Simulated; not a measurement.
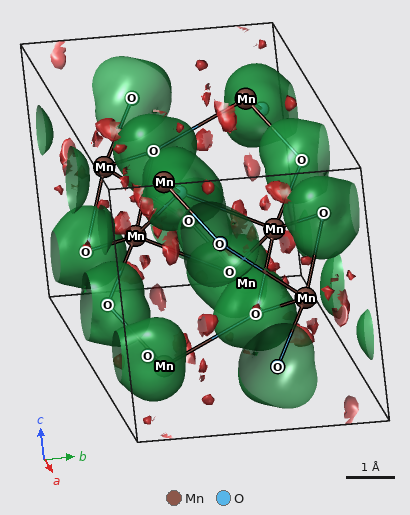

Figure 1: Mn2O3. Bonding charge density, ρ(crystal) − Σ ρ(neutral atoms): green surfaces at +0.06 and red ones at −0.06 e/Å³, in the conventional cell seen at an oblique angle (the regions close to the nuclei are left out). Cores are masked to 0.9 Å (Mn) and 0.6 Å (O).

Space group P-1; the calculation finds a residual pressure of about −3 GPa at this fixed cell; spin-polarised. It comes out metallic at this level (no Hubbard term), which in such compounds can be an artefact. Net moment 16.0 μB in the 10-atom cell of the calculation; other magnetic orders weren't tried. Another magnetic order may lie lower. The cell comes from a database of computed structures, not from a measurement.

Computed with DFT PBE, scalar-relativistic, plane waves, PAW.

Core electrons are frozen (PAW), so the fields are smoothed inside the atomic spheres.

Input file:

```
crystal:
  lattice:
    - [5.036801905, 0.0, 0.0]
    - [2.0576626405, 4.5991947699, 0.0]
    - [2.3184161429, 1.4997074549, 4.6932876768]
  atoms:
    - { symbol: Mn, position: [0.348339, 0.343147, 0.952155], spin: 4.0 }
    - { symbol: Mn, position: [0.157832, 0.151788, 0.546568], spin: 4.0 }
    - { symbol: Mn, position: [0.842168, 0.848212, 0.453432], spin: 4.0 }
    - { symbol: Mn, position: [0.651661, 0.656853, 0.047845], spin: 4.0 }
    - { symbol: O, position: [0.775105, 0.028918, 0.744106] }
    - { symbol: O, position: [0.913903, 0.584586, 0.251062] }
    - { symbol: O, position: [0.529615, 0.275045, 0.243892] }
    - { symbol: O, position: [0.470385, 0.724955, 0.756108] }
    - { symbol: O, position: [0.086097, 0.415414, 0.748938] }
    - { symbol: O, position: [0.224895, 0.971082, 0.255894] }
magnetization:
  spin_polarized: true
basis:
  ecutwfc: 420
  fft_grid_basis: typed
kpoints:
  mp_grid: { grid: [6, 6, 6] }
hamiltonian:
  xc: pbe
  pseudopotentials: { kind: paw }
scf:
  occupations: { method: gaussian, width: 0.05 }
output:
  forces: true
  stress: true
  eigenvalues: true
  bader: true
  write_density: true
  volumetric_format: npy
  populations: true
  elf: true
```

Command:

```sh
dft run input.yaml --threads 2 --pin off --max-ram 4096MiB --backend cpu --events-out ev --progress --plain --runs-dir out
```

The picture shows the conventional cell (a = 8.45 Å, b = 5.48 Å, c = 5.45 Å, α = 89.98°, β = 120.47°, γ = 89.98°).

**Where does charge go when the atoms form this crystal?**

Mn–O (1.90 Å): Δρ is +0.1 e/Å³ at the midpoint (close to a masked core, so read it with care). Mn–Mn (2.79 Å): Δρ is −0.04 e/Å³ at the midpoint. Over the whole cell, outside the masked cores, the largest gain lies at the edge of the masked core of O, and the largest loss lies at the edge of the masked core of Mn. In all about 0.25 e an atom is rearranged against the free atoms. Bader charges: Mn +1.70 and O −1.13 e.

The SCF state may not be the lowest one: other magnetic or orbital orders weren't excluded.

The run took 4.3 min on 2 threads of Arm Neoverse N1 (shared host), peak memory 1.3 GiB.
